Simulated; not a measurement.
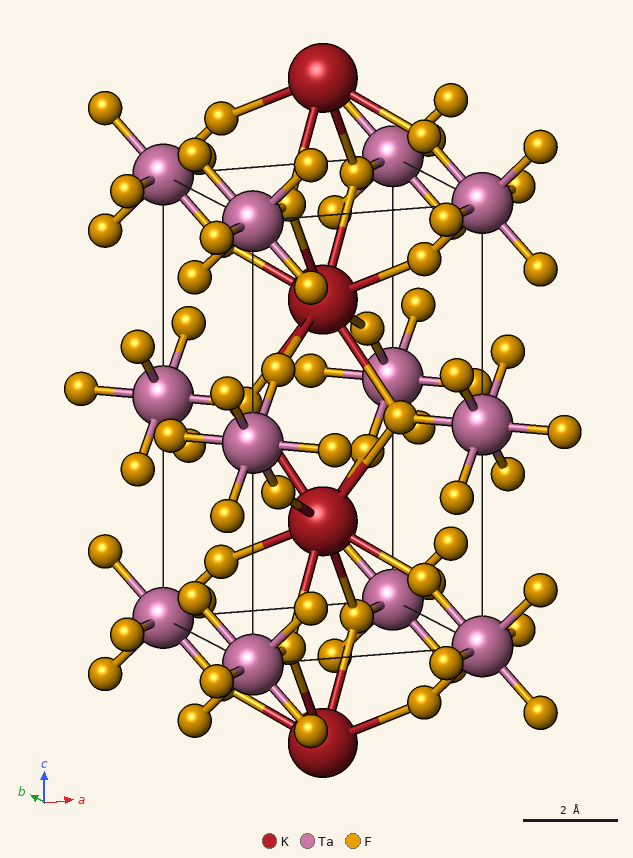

An orthographic ball-and-stick view of the structure, slightly off an axis. Lines trace the edges of the conventional unit cell. The first bonded neighbours in the surrounding cells are also shown.

KTaF$_{6}$, space group P4_2/mcm (No. 132), a = 5.264 Å, b = 5.264 Å, c = 9.673 Å, α = 90.00°, β = 90.00°, γ = 90.00°. It goes back to a structure listed in the Materials Project. Earlier steps of the study may have refined or changed the cell and positions. A calculation with the program used it as input.

This one geometry was computed with an electronic-structure code (DFT, plane waves, PAW) at five levels of theory: HSE06, PBE with spin-orbit coupling, r2SCAN, PBE0 and PBE. It was relaxed beforehand with r2SCAN.

**Which level gives the highest pressure at this volume, and what does that say about its equilibrium volume?**

Highest: PBE with spin-orbit coupling (3.2 GPa) and PBE (3.3 GPa), which points to the largest equilibrium volume. Lowest, with the smallest volume: HSE06 (0.3 GPa), r2SCAN (0.0 GPa) and PBE0 (0.3 GPa). Levels within 0.5 GPa of each other can't be told apart.

**How does the band gap change with the level of theory?**

PBE with spin-orbit coupling: a gap of 6.43 eV, indirect; PBE: a gap of 6.55 eV, indirect; r2SCAN: a gap of 7.10 eV, indirect; HSE06: a gap of 8.63 eV, indirect; PBE0: a gap of 9.43 eV, indirect.

**Collect the results in a table.**

| level | cutoff (eV) | k-mesh of the run's cell | gap (eV) | pressure (GPa) |
| --- | --- | --- | --- | --- |
| HSE06 | 420 | 4×4×2 | 8.63 | 0.3 |
| PBE with spin-orbit coupling | 420 | 6×6×4 | 6.43 | 3.2 |
| r2SCAN | 500 | 6×6×4 | 7.10 | 0.0 |
| PBE0 | 420 | 4×4×2 | 9.43 | 0.3 |
| PBE | 420 | 6×6×4 | 6.55 | 3.3 |

Gaps are taken on the k-mesh, the band path or extra points of each run.

Timing: 5 timed runs behind this (inputs of 16 atoms) needed 21 s to 2.3 min of wall time each (median 38 s), on one NVIDIA H100 GPU, with 2 threads of AMD EPYC 7R13 (Zen 3). For example: r2SCAN single point, 21 s; PBE band structure, 38 s; HSE06 single point, 78 s; PBE0 single point, 2.3 min. This isn't a like-for-like benchmark. The hosts were shared with other jobs. The program was a development build.
